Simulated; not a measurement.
## Run report: AgI, geometry relaxation (part 1 of 2)

System: AgI (P6₃mc, 4 atoms in the cell).
Method: DFT, PBE, plane waves, PAW, no spin polarisation.

The structure derives from a Materials Project entry.

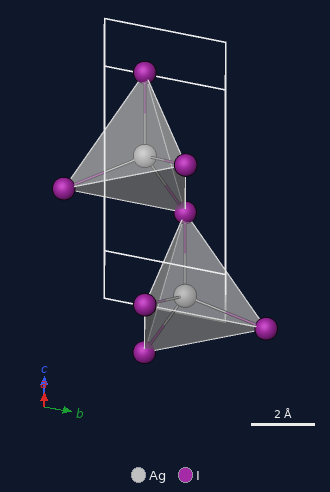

Figure 1. The input geometry (polyhedral view of the cell of the calculation, seen at an oblique angle; polyhedra are completed across the faces of the cell).

Input file
```yaml
crystal:
  lattice:
    - [4.4754038854, 0.0, 0.0]
    - [-2.2377019427, 3.875813457, 0.0]
    - [0.0, 0.0, 7.867983095]
  atoms:
    - { symbol: Ag, position: [0.3333333333, 0.6666666667, 0.010530205] }
    - { symbol: Ag, position: [0.6666666667, 0.3333333333, 0.510530205] }
    - { symbol: I, position: [0.3333333333, 0.6666666667, 0.369369795] }
    - { symbol: I, position: [0.6666666667, 0.3333333333, 0.869369795] }
basis:
  ecutwfc: 420
kpoints:
  mp_grid: { grid: [6, 6, 4] }
hamiltonian:
  xc: pbe
scf:
  occupations: { method: gaussian, width: 0.02 }
  algorithm: direct_min
output:
  forces: true
  eigenvalues: true
  stress: true
relax:
  adjacent_minimum: "off"
  f_tol: 0.008
  max_steps: 40
  cell: { stress_tol: 0.015, fix: [a, b, gamma] }
```

Run as:
```bash
dft run input.yaml --threads 1 --pin off --max-ram 2560MiB --backend cpu --events-out ev --progress --plain --runs-dir out
```

Log
```
Engine: dft, aarch64-unknown-linux-gnu
Pseudopotentials: kind: paw
Pseudopotential: Ag, paw, valence charge 19, recommended cutoff 420 eV (normal), Ag.paw
Pseudopotential: I, paw, valence charge 17, recommended cutoff 420 eV (normal), I.paw
Functional definition: PBE
  parameter kappa = 0.804
  parameter beta = 0.06672455060314922
  exchange = pbe_x(kappa = kappa, mu = beta*pi^2/3)
  correlation = pbe_c(beta = beta)
Crystal: 4 atoms, lattice volume = 136.477 Å³
Basis set: ecut = 420 eV, 2661 PW (Γ), exchange–correlation on 60×60×108 points (8 copies of the dense FFT grid, shifted against one another)
Bands: 44, of which v1, the nominal top of the filled ones, is band 36 counted from 1 (35 counted from 0)
Symmetry: 12 space group operations
Space group: P63mc (ITA 186), of the structure as read, at distance tolerance 5.1e-5 Å
k-points: 21 of 144 (time reversal used)
Non-local potential: Ag, projectors of the file, l = 0: 3, l = 1: 2, l = 2: 2, l = 3: 1
Non-local potential: I, projectors of the file, l = 0: 2, l = 1: 2, l = 2: 2, l = 3: 2
PAW form: soft (Blöchl's): semilocal exchange-correlation on the pseudo side does not see the compensation charge
PAW one-centre angular grid: Ag, 590 points (default); XC on 64 Gauss nodes
PAW one-centre angular grid: I, 590 points (default); XC on 64 Gauss nodes
Initial density: superposition of atomic densities (neutral atoms: chi_scale 0, normalization atom), corrected by the library's trained network
Initial wavefunctions: pseudopotential atomic-orbital guess
Functional: x = pbe(κ = 0.804, μ = 0.2195149727645171), c = pbe(β = 0.06672455060314922)
SCF iter   1: F=—  HF=-30207.932393 eV  |F-HF|=—  |Δ(HF+E_count)|=         —  Δρ=8.92e-4  dr2=1.98e-3  ethr=1.77e-3  ⟨swp⟩=8.4  Hψ=3972  notcnv=0
preconditioner: auto → Resta (q_TF=auto, 2.452 Å⁻¹)  ε∞=4.9  [insulator: Δε(μ)=1.279 eV  Ē_g=9.641 eV  σ=0.020 eV  W_gap=1.00  n_scr=36 (ndim 8)  ℏωp=19.1 eV  f_vac=0.216  D(μ)=0.00/eV (n_scr^D=0)  ε∞_Penn≈4.9]
SCF iter   2: F=—  HF=-30207.933349 eV  |F-HF|=—  |Δ(HF+E_count)|=   9.56e-4  Δρ=3.14e-4  dr2=2.59e-4  ethr=2.75e-6  ⟨swp⟩=5.6  Hψ=2937  notcnv=0  defer=5
iter 3 solved again at ethr=1.85e-8 eV; its pass at ethr=3.59e-7 eV (dr2=1.33e-5 eV) is discarded
SCF iter   3: F=—  HF=-30207.933267 eV  |F-HF|=—  |Δ(HF+E_count)|=   8.16e-5  Δρ=9.68e-5  dr2=1.34e-5  ethr=1.85e-8  ⟨swp⟩=3.0  Hψ=3939  notcnv=0  defer=1
SCF iter   4: F=—  HF=-30207.933261 eV  |F-HF|=—  |Δ(HF+E_count)|=   6.05e-6  Δρ=2.45e-5  dr2=1.00e-6  ethr=1.85e-8  ⟨swp⟩=3.0  Hψ=1906  notcnv=0
SCF iter   5: F=-30207.933261 eV  HF=-30207.933261 eV  |F-HF|=9.25e-9  |Δ(HF+E_count)|=   3.03e-7  Δρ=3.17e-6  dr2=9.69e-9  ethr=1.39e-9  ⟨swp⟩=2.5  Hψ=1700  notcnv=0
SCF 1 converged in 5 iterations: F = -30207.933261 eV  dr2 = 9.69e-9
  Residual-converged pass: ⟨swp⟩=4.0  Hψ=2573  notcnv=0  max |occ|·‖R‖ = 6.5e-6 eV (tolerance 6.7e-6 eV)  dr2=1.08e-8  dr2_onsite=1.89e-9  max |Δocc| = 0.0e0
  greatest PAW one-centre occupation: 1.000 electrons in one spin orbital (limit 2), on the Ag atom at site 1 (counted from 0), in its partial waves of l = 0
relax step   1: F+E_penalty+E_count = -30207.93326113 eV  Δ(F+E_penalty+E_count) = +0.000e0 eV  max|allowed force component| = 7.739e-2 eV/Å  Δτ_max = 0.0000 Å  P = +1.865 GPa  Ω = 136.477 Å³  fix = [a, b, gamma]  reactions: a +2.416, b +2.416 GPa  (5 SCF iters, dr2 threshold 1.00e-7 eV, accepted)
Crystal: 4 atoms, lattice volume = 138.722 Å³
Basis set: ecut = 420 eV, 2709 PW (Γ), exchange–correlation on 60×60×108 points (8 copies of the dense FFT grid, shifted against one another)
Initial density: handed on by an earlier stage of this run
Initial wavefunctions: those handed on with the density
iter 1 solved again at ethr=5.49e-6 eV; its pass at ethr=1.00e-1 eV (dr2=3.95e-3 eV) is discarded
SCF iter   1: F=—  HF=-30207.944372 eV  |F-HF|=—  |Δ(HF+E_count)|=         —  Δρ=1.43e-3  dr2=2.59e-3  ethr=5.49e-6  ⟨swp⟩=7.3  Hψ=5771  notcnv=0
preconditioner: auto → Resta (q_TF=auto, 2.446 Å⁻¹)  ε∞=4.9  [insulator: Δε(μ)=1.267 eV  Ē_g=9.556 eV  σ=0.020 eV  W_gap=1.00  n_scr=36 (ndim 8)  ℏωp=18.9 eV  f_vac=0.219  D(μ)=0.00/eV (n_scr^D=0)  ε∞_Penn≈4.9]
SCF iter   2: F=—  HF=-30207.943993 eV  |F-HF|=—  |Δ(HF+E_count)|=   3.79e-4  Δρ=1.03e-3  dr2=1.27e-3  ethr=3.60e-6  ⟨swp⟩=3.8  Hψ=2703  notcnv=0
iter 3 solved again at ethr=4.11e-8 eV; its pass at ethr=1.76e-6 eV (dr2=2.96e-5 eV) is discarded
SCF iter   3: F=—  HF=-30207.943500 eV  |F-HF|=—  |Δ(HF+E_count)|=   4.93e-4  Δρ=1.28e-4  dr2=3.06e-5  ethr=4.11e-8  ⟨swp⟩=3.0  Hψ=3581  notcnv=0
SCF iter   4: F=—  HF=-30207.943490 eV  |F-HF|=—  |Δ(HF+E_count)|=   1.03e-5  Δρ=1.92e-5  dr2=5.11e-7  ethr=4.11e-8  ⟨swp⟩=2.0  Hψ=1681  notcnv=0
SCF iter   5: F=-30207.943489 eV  HF=-30207.943489 eV  |F-HF|=1.08e-8  |Δ(HF+E_count)|=   1.10e-7  Δρ=3.79e-6  dr2=1.50e-8  ethr=7.10e-10  ⟨swp⟩=3.8  Hψ=2096  notcnv=0
SCF 2 converged in 5 iterations: F = -30207.943489 eV  dr2 = 1.50e-8
  Residual-converged pass: ⟨swp⟩=3.0  Hψ=2032  notcnv=0  max |occ|·‖R‖ = 1.3e-5 eV (tolerance 1.3e-5 eV)  dr2=1.48e-8  dr2_onsite=1.72e-9  max |Δocc| = 0.0e0
relax step   2: F+E_penalty+E_count = -30207.94348938 eV  Δ(F+E_penalty+E_count) = -1.023e-2 eV  max|allowed force component| = 3.521e-2 eV/Å  Δτ_max = 0.0215 Å  P = +1.218 GPa  Ω = 138.722 Å³  energy of the carried Pulay correction = -4.488e-4 eV  fix = [a, b, gamma]  reactions: a +1.795, b +1.795 GPa  (5 SCF iters, dr2 threshold 4.00e-7 eV, accepted)
Crystal: 4 atoms, lattice volume = 139.182 Å³
Basis set: ecut = 420 eV, 2721 PW (Γ), exchange–correlation on 60×60×108 points (8 copies of the dense FFT grid, shifted against one another)
iter 1 solved again at ethr=1.12e-6 eV; its pass at ethr=1.00e-1 eV (dr2=8.08e-4 eV) is discarded
SCF iter   1: F=—  HF=-30207.944457 eV  |F-HF|=—  |Δ(HF+E_count)|=         —  Δρ=8.20e-4  dr2=8.64e-4  ethr=1.12e-6  ⟨swp⟩=6.3  Hψ=5592  notcnv=0
preconditioner: auto → Resta (q_TF=auto, 2.444 Å⁻¹)  ε∞=4.9  [insulator: Δε(μ)=1.260 eV  Ē_g=9.537 eV  σ=0.020 eV  W_gap=1.00  n_scr=36 (ndim 8)  ℏωp=18.9 eV  f_vac=0.219  D(μ)=0.00/eV (n_scr^D=0)  ε∞_Penn≈4.9]
SCF iter   2: F=—  HF=-30207.944343 eV  |F-HF|=—  |Δ(HF+E_count)|=   1.15e-4  Δρ=6.45e-4  dr2=5.06e-4  ethr=1.12e-6  ⟨swp⟩=3.0  Hψ=2548  notcnv=0
iter 3 solved again at ethr=6.41e-9 eV; its pass at ethr=7.03e-7 eV (dr2=4.61e-6 eV) is discarded
SCF iter   3: F=—  HF=-30207.944144 eV  |F-HF|=—  |Δ(HF+E_count)|=   1.99e-4  Δρ=4.29e-5  dr2=4.99e-6  ethr=6.41e-9  ⟨swp⟩=3.6  Hψ=3571  notcnv=0
SCF iter   4: F=-30207.944142 eV  HF=-30207.944142 eV  |F-HF|=1.13e-8  |Δ(HF+E_count)|=   1.78e-6  Δρ=4.36e-6  dr2=1.53e-8  ethr=6.41e-9  ⟨swp⟩=2.0  Hψ=1680  notcnv=0
SCF 3 converged in 4 iterations: F = -30207.944142 eV  dr2 = 1.53e-8
  Residual-converged pass: ⟨swp⟩=4.0  Hψ=2805  notcnv=0  max |occ|·‖R‖ = 4.8e-6 eV (tolerance 5.9e-6 eV)  dr2=1.86e-8  dr2_onsite=2.27e-9  max |Δocc| = 0.0e0
relax step   3: F+E_penalty+E_count = -30207.94414216 eV  Δ(F+E_penalty+E_count) = -6.528e-4 eV  max|allowed force component| = 1.252e-2 eV/Å  Δτ_max = 0.0118 Å  P = +1.067 GPa  Ω = 139.182 Å³  energy of the carried Pulay correction = -5.393e-4 eV  fix = [a, b, gamma]  reactions: a +1.568, b +1.568 GPa  (4 SCF iters, dr2 threshold 7.75e-8 eV, accepted)
Crystal: 4 atoms, lattice volume = 139.248 Å³
iter 1 solved again at ethr=2.87e-7 eV; its pass at ethr=1.00e-1 eV (dr2=2.07e-4 eV) is discarded
SCF iter   1: F=—  HF=-30207.944205 eV  |F-HF|=—  |Δ(HF+E_count)|=         —  Δρ=1.60e-4  dr2=3.61e-5  ethr=2.87e-7  ⟨swp⟩=5.2  Hψ=4741  notcnv=0
preconditioner: auto → Resta (q_TF=auto, 2.444 Å⁻¹)  ε∞=4.9  [insulator: Δε(μ)=1.258 eV  Ē_g=9.535 eV  σ=0.020 eV  W_gap=1.00  n_scr=36 (ndim 8)  ℏωp=18.9 eV  f_vac=0.219  D(μ)=0.00/eV (n_scr^D=0)  ε∞_Penn≈4.9]
SCF iter   2: F=—  HF=-30207.944201 eV  |F-HF|=—  |Δ(HF+E_count)|=   4.31e-6  Δρ=1.31e-4  dr2=2.19e-5  ethr=5.02e-8  ⟨swp⟩=3.0  Hψ=2394  notcnv=0
iter 3 solved again at ethr=2.87e-10 eV; its pass at ethr=3.04e-8 eV (dr2=2.06e-7 eV) is discarded
SCF iter   3: F=—  HF=-30207.944192 eV  |F-HF|=—  |Δ(HF+E_count)|=   8.54e-6  Δρ=9.20e-6  dr2=2.14e-7  ethr=2.87e-10  ⟨swp⟩=3.1  Hψ=3515  notcnv=0
SCF iter   4: F=-30207.944192 eV  HF=-30207.944192 eV  |F-HF|=9.75e-10  |Δ(HF+E_count)|=   6.97e-8  Δρ=1.24e-6  dr2=1.28e-9  ethr=2.87e-10  ⟨swp⟩=2.0  Hψ=1680  notcnv=0
SCF 4 converged in 4 iterations: F = -30207.944192 eV  dr2 = 1.28e-9
  Residual-converged pass: ⟨swp⟩=4.0  Hψ=2649  notcnv=0  max |occ|·‖R‖ = 2.2e-6 eV (tolerance 2.2e-6 eV)  dr2=1.64e-9  dr2_onsite=1.97e-10  max |Δocc| = 0.0e0
relax step   4: F+E_penalty+E_count = -30207.94419238 eV  Δ(F+E_penalty+E_count) = -5.022e-5 eV  max|allowed force component| = 6.584e-4 eV/Å  Δτ_max = 0.0021 Å  P = +1.058 GPa  Ω = 139.248 Å³  energy of the carried Pulay correction = -5.523e-4 eV  fix = [a, b, gamma]  reactions: a +1.590, b +1.590 GPa  (4 SCF iters, dr2 threshold 1.13e-8 eV, accepted)
Initial wavefunctions: pseudopotential atomic-orbital guess (no wavefunctions were taken with the density)
iter 1 solved again at ethr=2.05e-6 eV; its pass at ethr=1.00e-1 eV (dr2=1.48e-3 eV) is discarded
SCF iter   1: F=—  HF=-30207.935200 eV  |F-HF|=—  |Δ(HF+E_count)|=         —  Δρ=3.73e-4  dr2=6.62e-6  ethr=2.05e-6  ⟨swp⟩=12.4  Hψ=7568  notcnv=1
preconditioner: auto → Resta (q_TF=auto, 2.444 Å⁻¹)  ε∞=4.9  [insulator: Δε(μ)=1.260 eV  Ē_g=9.538 eV  σ=0.020 eV  W_gap=1.00  n_scr=36 (ndim 8)  ℏωp=18.9 eV  f_vac=0.219  D(μ)=0.00/eV (n_scr^D=0)  ε∞_Penn≈4.9]
iter 2 solved again at ethr=6.51e-10 eV; its pass at ethr=9.19e-9 eV (dr2=4.69e-7 eV) is discarded
SCF iter   2: F=—  HF=-30207.944714 eV  |F-HF|=—  |Δ(HF+E_count)|=   9.51e-3  Δρ=1.35e-5  dr2=4.76e-7  ethr=6.51e-10  ⟨swp⟩=2.7  Hψ=4000  notcnv=0
SCF iter   3: F=—  HF=-30207.944715 eV  |F-HF|=—  |Δ(HF+E_count)|=   8.58e-7  Δρ=2.73e-6  dr2=1.45e-8  ethr=6.51e-10  ⟨swp⟩=3.0  Hψ=2047  notcnv=0
SCF iter   4: F=—  HF=-30207.944715 eV  |F-HF|=—  |Δ(HF+E_count)|=   2.17e-9  Δρ=2.43e-7  dr2=5.19e-11  ethr=2.01e-11  ⟨swp⟩=3.0  Hψ=1797  notcnv=0
SCF iter   5: F=—  HF=-30207.944715 eV  |F-HF|=—  |Δ(HF+E_count)|=  1.16e-10  Δρ=9.41e-8  dr2=6.51e-12  ethr=1.68e-12 (applied; sched 1.00e-12)  ⟨swp⟩=3.0  Hψ=1788  notcnv=0
SCF iter   6: F=-30207.944715 eV  HF=-30207.944715 eV  |F-HF|=1.46e-11  |Δ(HF+E_count)|=    0.00e0  Δρ=2.44e-8  dr2=7.13e-13  ethr=1.49e-12 (applied; sched 1.00e-12)  ⟨swp⟩=2.0  Hψ=1680  notcnv=0
SCF 5 converged in 6 iterations: F = -30207.944715 eV  dr2 = 7.13e-13
  Residual-converged pass: ⟨swp⟩=4.6  Hψ=3110  notcnv=0  max |occ|·‖R‖ = 9.8e-9 eV (tolerance 1.0e-8 eV)  dr2=5.28e-13  dr2_onsite=1.83e-13  max |Δocc| = 0.0e0
relax step   5: F+E_penalty+E_count = -30207.94471508 eV  Δ(F+E_penalty+E_count) = -5.227e-4 eV  max|allowed force component| = 7.203e-4 eV/Å  Δτ_max = 0.0000 Å  P = +1.054 GPa  Ω = 139.248 Å³  fix = [a, b, gamma]  reactions: a +1.588, b +1.588 GPa  stress off target by 1.24e-2 GPa on what of the cell is left free  SCF on the basis re-selected at this cell (its energy is not comparable with the rows above)  (6 SCF iters)
```

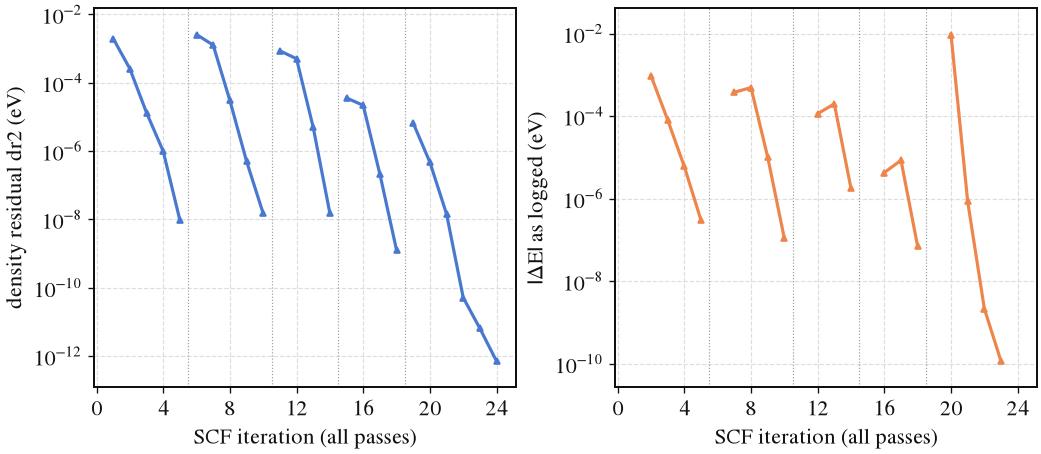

Figure 2. Convergence of the self-consistent field: density residual dr2 and size of the energy change against the SCF iteration. The dotted lines part the SCF passes of the relaxation: geometry steps, rejected trials and re-solves on a re-selected basis. The 5 passes take 4 to 6 iterations each, 24 in all.

Cost: the run behind this (4 atoms in its input) needed 2.4 min on one thread of Arm Neoverse V1, with a peak memory of 0.54 GiB. The host was shared, so the time is rough. The program was a development build.
